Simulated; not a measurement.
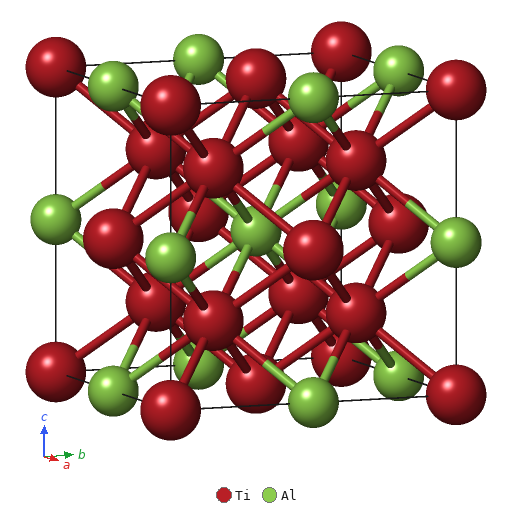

System: Ti₃Al, space group Fm-3m (No. 225). The picture shows the conventional cell.

Structure:
```
CELL_PARAMETERS angstrom
0.00000 3.23036 3.23036
3.23036 0.00000 3.23036
3.23036 3.23036 0.00000
ATOMIC_POSITIONS crystal
Ti 0.75000 0.75000 0.75000
Ti 0.25000 0.25000 0.25000
Ti 0.00000 0.00000 0.00000
Al 0.50000 0.50000 0.50000
```

How it was computed, with an electronic-structure code: third-order Birch-Murnaghan fit to density functional energies at scaled volumes of the given relaxed cell, shape and atoms relaxed at each volume (as far as symmetry leaves them free); energies count from the fitted minimum; plane waves with PAW datasets, Γ-centred k mesh. Level: r2SCAN, collinear spin. The state reached is ferromagnetic.

```tsv
setting	value
wave cutoff	500 eV
k mesh	12×12×12
occupations	Gaussian
smearing width	0.1 eV
```

Predict the energy above the minimum, pressure and largest moment against volume. The volume takes the values 14.832, 15.338, 15.844, 16.349, 16.855, 17.360, 17.866, 18.540 Å³/atom.

A third-order Birch–Murnaghan fit gives V0 = 16.85 Å³/atom, B0 = 114 GPa and B′ = 3.8. The energy above the minimum is 105.3 meV/atom at volume 14.832 Å³/atom and 51.4 meV/atom at 18.540 Å³/atom; the lowest computed point is at volume 16.855 Å³/atom (0.0 meV/atom). The pressure falls from 18.45 GPa at volume 14.832 Å³/atom to −9.03 GPa at 18.540 Å³/atom, and changes sign near 16.86 Å³/atom. The largest moment rises from 1.23 μB at volume 14.832 Å³/atom to 1.45 μB at 18.540 Å³/atom.

```json
{"volume (Å³/atom)": "14.832", "energy above the minimum (meV/atom)": "105.3", "pressure (GPa)": "18.45", "largest moment (μB)": "1.23"}
{"volume (Å³/atom)": "15.338", "energy above the minimum (meV/atom)": "56.2", "pressure (GPa)": "12.81", "largest moment (μB)": "1.27"}
{"volume (Å³/atom)": "15.844", "energy above the minimum (meV/atom)": "23.7", "pressure (GPa)": "7.91", "largest moment (μB)": "1.30"}
{"volume (Å³/atom)": "16.349", "energy above the minimum (meV/atom)": "5.6", "pressure (GPa)": "3.67", "largest moment (μB)": "1.33"}
{"volume (Å³/atom)": "16.855", "energy above the minimum (meV/atom)": "0.0", "pressure (GPa)": "0.00", "largest moment (μB)": "1.36"}
{"volume (Å³/atom)": "17.360", "energy above the minimum (meV/atom)": "5.1", "pressure (GPa)": "-3.18", "largest moment (μB)": "1.39"}
{"volume (Å³/atom)": "17.866", "energy above the minimum (meV/atom)": "19.7", "pressure (GPa)": "-5.94", "largest moment (μB)": "1.42"}
{"volume (Å³/atom)": "18.540", "energy above the minimum (meV/atom)": "51.4", "pressure (GPa)": "-9.03", "largest moment (μB)": "1.45"}
```

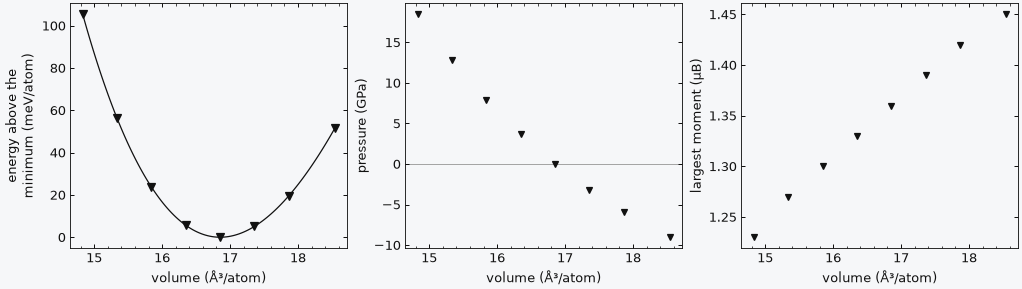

Note: state may not be the lowest.

Wall-clock times with 4 atoms in the input, where recorded: r2SCAN single point (7 runs), 2.1 to 7.6 min each on one thread of AMD EPYC (Zen 3); r2SCAN cell relaxation, 3.3 min on one thread of Arm Neoverse V2. Launch command: `dft run input.yaml --threads 1 --pin off --max-ram 2560MiB --backend cpu --events-out ev --progress --plain --runs-dir out`. This isn't a like-for-like benchmark. The hosts were shared, and the program was a development build.
